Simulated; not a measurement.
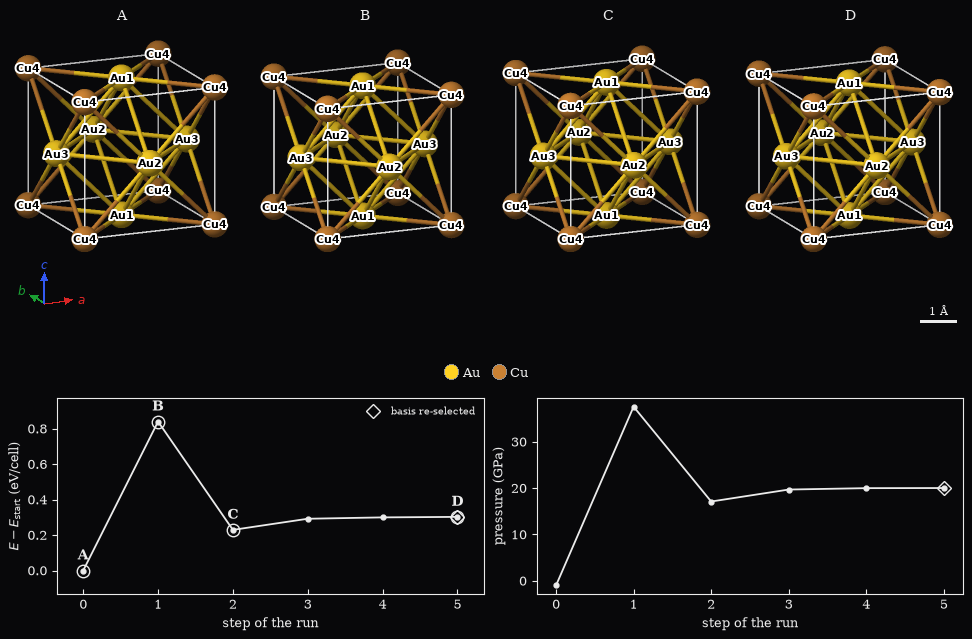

Frames of a relaxation of solid CuAu3 (set up in Pm-3m), marked on the history of the run. Style: ball-and-stick. Shown: the cell of the calculation, slightly off an axis.

The run lets cell and atoms move.

Method: Kohn-Sham DFT of a periodic cell, PBEsol, built-in PAW.

Input file:
```yaml
crystal:
  lattice:
    - [3.98, 0.0, 0.0]
    - [0.0, 3.98, 0.0]
    - [0.0, 0.0, 3.98]
  atoms:
    - { symbol: Au, position: [0.5, 0.5, 0.0] }
    - { symbol: Au, position: [0.5, 0.0, 0.5] }
    - { symbol: Au, position: [0.0, 0.5, 0.5] }
    - { symbol: Cu, position: [0.0, 0.0, 0.0] }
hamiltonian:
  xc: pbesol
  pseudopotentials: { kind: paw }
kpoints:
  mp_grid: { grid: [7, 7, 7] }
scf:
  occupations: { method: fermi_dirac, width: 0.05 }
output:
  forces: true
  stress: true
  eigenvalues: true
relax:
  f_tol: 0.01
  max_steps: 40
  cell: { stress_tol: 0.05, p_target: 20.0 }
```

Command:
```bash
dft run input.yaml --threads 2 --pin off --max-ram 5632MiB --backend cpu --events-out ev --progress --plain --runs-dir out
```

Q: What happens along the run?

A: No atom moves by more than 0.005 Å relative to the cell. Cell: a = b = c 3.980 → 3.856 Å (−3.1 %). Volume −9.1 %. Near-neighbour distances that change, for instance: Au1–Au2 2.814 → 2.727 Å, Au1–Cu4 2.814 → 2.727 Å. The space group stays Pm-3m (No. 221). After 4 accepted moves (5 points after the start) the energy has risen by 0.302 eV per cell of the calculation. With the target pressure of 20 GPa, the enthalpy E + pV changes by −0.411 eV per cell of the calculation. All forces vanish by symmetry, so only the cell relaxes. The pressure goes from −0.99 to 20.02 GPa. At 1 point the geometry stayed and the basis and grid were re-selected for the new cell (energy shift of 2.9 meV per cell of the calculation at most each time). The run took 21 s on 2 threads of Intel(R) Xeon(R) Processor @ 2.50GHz (Skylake/Cascade Lake), with other jobs on the host, peak memory 0.42 GiB. Energy changes below include the shifts from bases selected anew. From step 0 to 1: volume −13.9 %, energy +0.840 eV per cell of the calculation. From step 1 to 2: volume +6.8 %, energy −0.611 eV per cell of the calculation. From step 2 to 5: volume −1.1 %, energy +73.3 meV per cell of the calculation.
